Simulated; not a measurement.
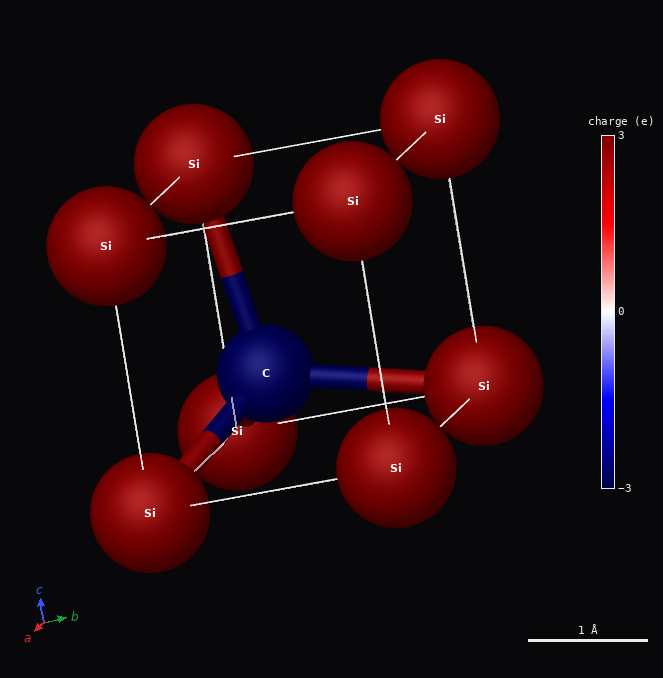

A ball-and-stick picture of a crystal structure, seen slightly off an axis. The box is the simulation cell; atoms on or close to its faces, edges and corners are drawn wherever they repeat. The atoms of this SiC cell are coloured by their Bader charge.

Theory: DFT r2SCAN, scalar-relativistic, plane waves, PAW. Numerical settings: plane waves to 500 eV, k-mesh 10×10×10, Gaussian smearing of 0.02 eV, no spin polarisation.

What charges do the elements carry?

Answer. Most positive: Si; most negative: C. Charges: about Si +2.9 e; C -2.9 e.

The structure comes from a structure as deposited in the Crystallography Open Database. Earlier steps of the study may have refined or changed the cell and positions. A calculation with the program used it as input.

Timing: the r2SCAN single point behind this (2 atoms in its input) took 21 s (wall time) on one thread of Arm Neoverse V2, with a peak memory of 0.33 GiB. The host was shared, so the time is rough. The program was a development build.
